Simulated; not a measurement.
System: InAs.

Input

```
crystal:
  lattice:
    - [4.3681351502, 0.0, 0.0]
    - [-2.1840675751, 3.7829160072, 0.0]
    - [0.0, 0.0, 7.182069772]
  atoms:
    - { symbol: In, position: [0.3333333333, 0.6666666667, 0.00058814] }
    - { symbol: In, position: [0.6666666667, 0.3333333333, 0.50058814] }
    - { symbol: As, position: [0.3333333333, 0.6666666667, 0.37491186] }
    - { symbol: As, position: [0.6666666667, 0.3333333333, 0.87491186] }
hamiltonian:
  xc: pbe
  pseudopotentials: { kind: paw }
kpoints:
  mp_grid: { grid: [7, 7, 4] }
scf:
  occupations: { method: fermi_dirac, width: 0.05 }
output:
  forces: true
  stress: true
  eigenvalues: true
  write_density: true
  write_potential: true
  elf: true
  volumetric_format: npy
```

Run with:

```sh
dft run input.yaml --threads 2 --pin off --max-ram 5120MiB --backend cpu --events-out ev --progress --plain --runs-dir out
```

Below, planes, directions and counts refer to the conventional cell (a = 4.37 Å, b = 4.37 Å, c = 7.18 Å, α = 90.00°, β = 90.00°, γ = 120.00°).

Space group P6₃mc; a structure from a database of computed crystals, not necessarily the ambient phase.

Computed with an electronic-structure code, Kohn-Sham DFT of a periodic cell, PBE, built-in PAW.

Question: What will maps of the valence pseudo-density and electron localisation function show?

Answer: In–As (2.69 Å): the density is about 0.38 e/Å³ at the midpoint; the ELF peaks at about 0.75 between the atoms.

Question: Does the calculation make it a metal, or give it a gap?

Answer: It has no gap at the Fermi level at this level of theory.

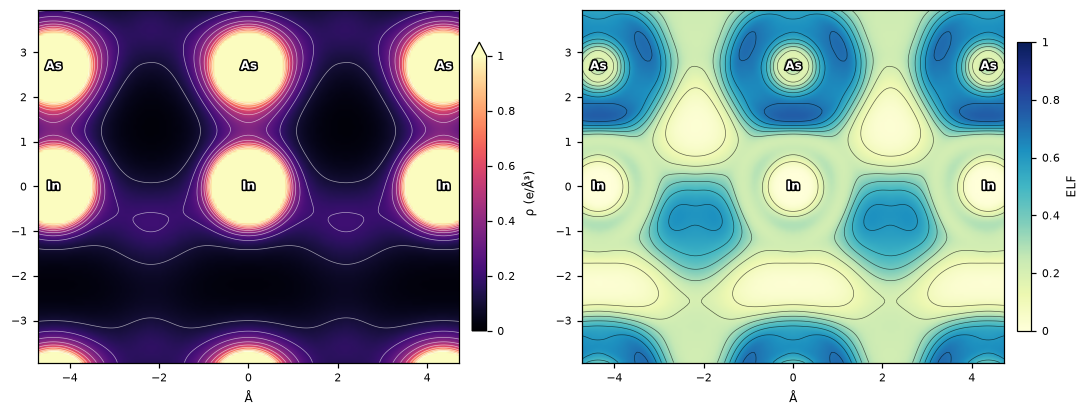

Computed valence pseudo-density and electron localisation function on the (010) plane of the conventional cell, in this order. 

In a PAW calculation such maps are meaningful between the atoms, not at the nuclei.

Time and hardware: the PBE single point behind this (4 atoms in its input) took 3.2 s (wall time) on 2 threads of Intel Xeon Platinum 8581C (Emerald Rapids), with a peak memory of 0.43 GiB. The host was shared with other jobs. The program was a development build.
